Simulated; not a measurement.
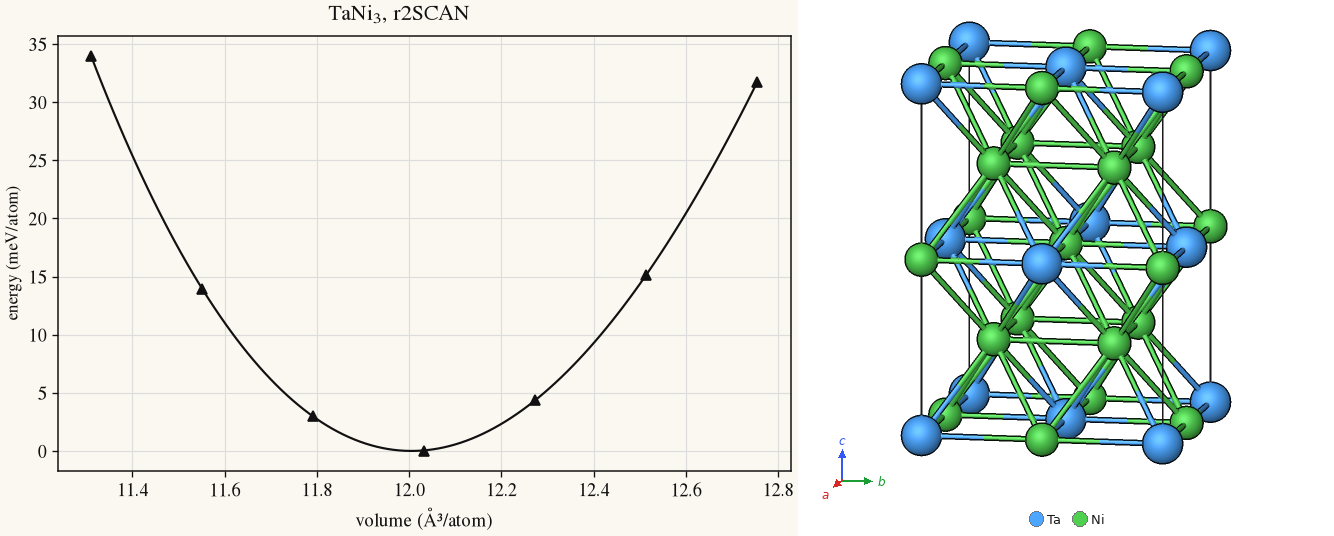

The picture above shows the energy against volume for TaNi₃, space group Fmmm (No. 69). The conventional cell is drawn beside the plot.

The given structure:
```yaml
crystal:
  lattice:
    - [0.00000, 2.55115, 3.70454]
    - [2.54639, 0.00000, 3.70454]
    - [2.54639, 2.55115, 0.00000]
  atoms:
    - { symbol: Ta, position: [0.00000, 0.00000, 0.00000] }
    - { symbol: Ni, position: [0.75000, 0.75000, 0.75000] }
    - { symbol: Ni, position: [0.25000, 0.25000, 0.25000] }
    - { symbol: Ni, position: [0.50000, 0.50000, 0.50000] }
```

How it was computed, with an electronic-structure code: plane-wave DFT, collinear spins; energies at scaled volumes of the given cell, shape and fractions fixed, counted from the fit's minimum, third-order Birch-Murnaghan fit. Level: r2SCAN, collinear spin.

k mesh 8×8×8; occupations Fermi–Dirac; smearing width 0.05 eV; potentials built-in PAW; wave cutoff 500 eV; density cutoff 2000 eV.

This calculation gives: equilibrium volume 12.01 Å³/atom and bulk modulus 243 GPa.

Now the level changes from r2SCAN to LDA. The second calculation uses wave cutoff 420.0 eV. How do these quantities change?

The equilibrium volume falls from 12.01 to 11.56 Å³/atom (−3.7 %) and the bulk modulus rises from 243 to 265 GPa (+9.1 %).

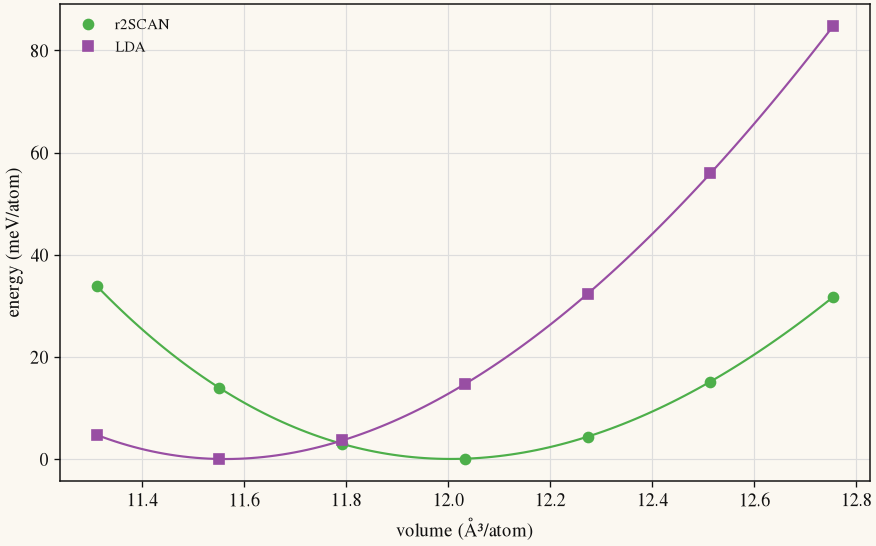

The two results together.

For r2SCAN, limits of the calculation: state may lie high; the atomic fractions, and in a volume scan the shape, are frozen while scaling, which makes layered, chain and framework solids too stiff.

For LDA, limits of the calculation: the atomic fractions, and in a volume scan the shape, are frozen while scaling, which makes layered, chain and framework solids too stiff.

V0 and the bulk modulus come from third-order Birch–Murnaghan fits.

Wall times with 4 atoms in the input: LDA single point (7 runs), 16 to 21 s each; r2SCAN single point (7 runs), 53 to 65 s each; LDA equation of state, 2 min; r2SCAN equation of state, 6.8 min. They ran on 2 threads of Arm Neoverse V2. This isn't a like-for-like benchmark. The hosts were shared with other jobs. The program was a development build.
